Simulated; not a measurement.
TbCd₂ (space group P6/mmm, No. 191). Coordinates: the end point of a relaxation with the program, DFT, PBE, all-electron LAPW, scalar-relativistic.

```yaml
crystal:
  lattice:
    - [5.01375, 0.00000, 0.00000]
    - [-2.50688, 4.34204, 0.00000]
    - [0.00000, 0.00000, 3.49853]
  atoms:
    - { symbol: Tb, position: [0.00000, 0.00000, 0.00000] }
    - { symbol: Cd, position: [0.33333, 0.66667, 0.50000] }
    - { symbol: Cd, position: [0.66667, 0.33333, 0.50000] }
```

Bonds are taken as Cd–Cd below 3.2 Å; Tb is left out of the net, as the electropositive filling of the structure. Atoms with one bond or none are removed and atoms with two bonds are replaced by edges, until no such atom is left.

What net does this leave?

The result is a uninodal 3-connected, two-periodic (layers) net: Cd is a 3-connected node. It is the hcb net, known from graphene. The layers lie parallel to (001).

```tsv
node	links	point symbol	coordination sequence
Cd	3	6³	3 6 9 12
```

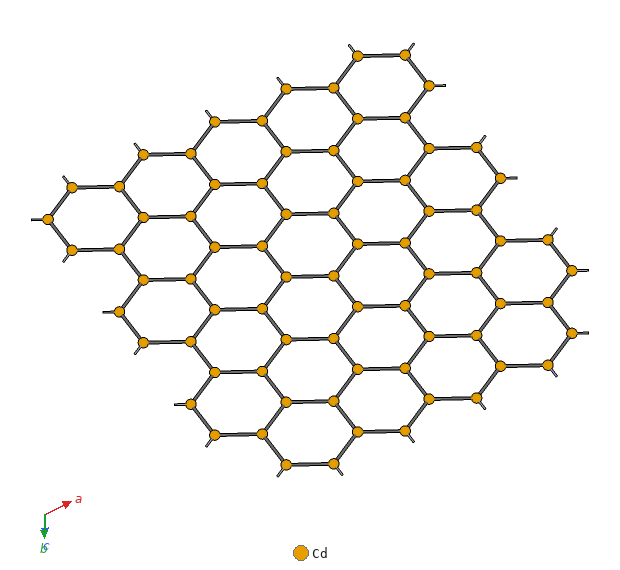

Nodes are coloured by topological kind. One layer is drawn. Edges to nodes outside the piece are drawn as stubs.

The run behind this (3 atoms in its input) needed 13 min on one thread (processor not recorded). Launch command: `dft run input.yaml --threads 1 --pin off --max-ram 6144MiB --backend cpu --events-out ev --progress --plain --runs-dir out`. The program was a development build.
